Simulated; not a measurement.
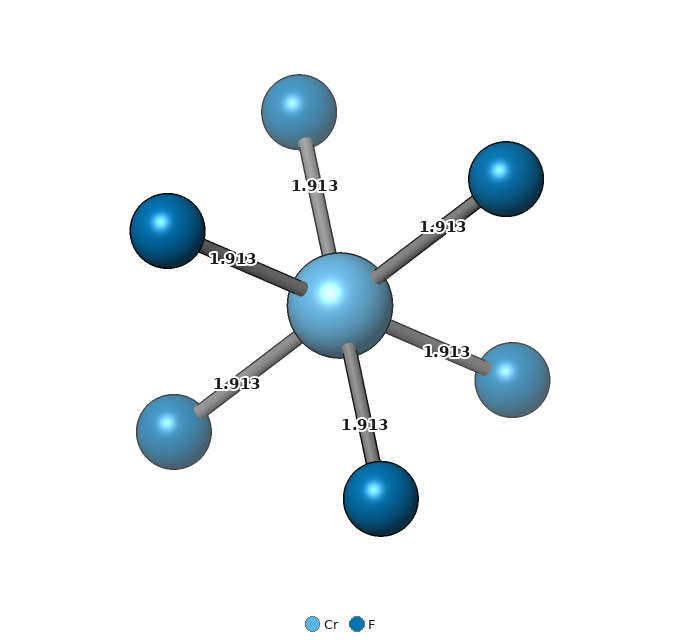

The surroundings of site Cr1 (at 0.667, 0.333, 0.833) in CrF₃ in space group R-3c, with bond lengths in Å.

The cell is taken from coordinates from a relaxation (final pressure about 5.3 GPa) with DFT, PAW plane waves, r2scan+U.

```yaml
crystal:
  lattice:
    - [4.74673, 0.00000, 0.00000]
    - [-2.37337, 4.11079, 0.00000]
    - [0.00000, 0.00000, 13.29696]
  atoms:
    - { symbol: Cr, position: [0.66667, 0.33333, 0.83333] }
    - { symbol: Cr, position: [0.00000, 0.00000, 0.00000] }
    - { symbol: F, position: [0.32343, 0.33333, 0.08333] }
    - { symbol: F, position: [0.66667, 0.99010, 0.08333] }
    - { symbol: F, position: [0.00990, 0.67657, 0.08333] }
    - { symbol: F, position: [0.67657, 0.66667, 0.91667] }
    - { symbol: F, position: [0.33333, 0.00990, 0.91667] }
    - { symbol: F, position: [0.99010, 0.32343, 0.91667] }
    - { symbol: Cr, position: [0.33333, 0.66667, 0.16667] }
    - { symbol: Cr, position: [0.66667, 0.33333, 0.33333] }
    - { symbol: F, position: [0.99010, 0.66667, 0.41667] }
    - { symbol: F, position: [0.33333, 0.32343, 0.41667] }
    - { symbol: F, position: [0.67657, 0.00990, 0.41667] }
    - { symbol: F, position: [0.34324, 0.00000, 0.25000] }
    - { symbol: F, position: [0.00000, 0.34324, 0.25000] }
    - { symbol: F, position: [0.65676, 0.65676, 0.25000] }
    - { symbol: Cr, position: [0.00000, 0.00000, 0.50000] }
    - { symbol: Cr, position: [0.33333, 0.66667, 0.66667] }
    - { symbol: F, position: [0.65676, 0.00000, 0.75000] }
    - { symbol: F, position: [0.00000, 0.65676, 0.75000] }
    - { symbol: F, position: [0.34324, 0.34324, 0.75000] }
    - { symbol: F, position: [0.00990, 0.33333, 0.58333] }
    - { symbol: F, position: [0.66667, 0.67657, 0.58333] }
    - { symbol: F, position: [0.32343, 0.99010, 0.58333] }
```

Bond valence s = exp((R0 − d)/b), R0 fitted to published crystal structures with b = 0.37 Å; R0 in Å: Cr3+–F 1.645; Cr4+–F 1.685.

Which oxidation state of Cr do these bonds support?

With the Cr3+ parameters the computed sum is 6 × 0.485 = 2.91. With the Cr4+ parameters the computed sum is 6 × 0.540 = 3.24. The sum matches its own assumption best for Cr3+, which also balances the formula's charge.

And over the whole structure?

| site | x, y, z | formal valence | bond-valence sum | difference |
| --- | --- | --- | --- | --- |
| Cr1 | 0.667, 0.333, 0.833 | +3 | 3.00 | 0.00 |
| F1 | 0.323, 0.333, 0.083 | −1 | 1.00 | 0.00 |

These sums include all anions within 5 Å. The global instability index (root mean square of the differences over all atoms) is 0.00 v.u.: little strain.

The run behind this (8 atoms in its input) took 6.8 min of wall time on 2 threads of Arm Neoverse V2, with a peak memory of 1.2 GiB. Launch command: `dft run input.yaml --threads 2 --pin off --max-ram 4096MiB --backend cpu --events-out ev --progress --plain --runs-dir out`. The host was shared, and the program was a development build.
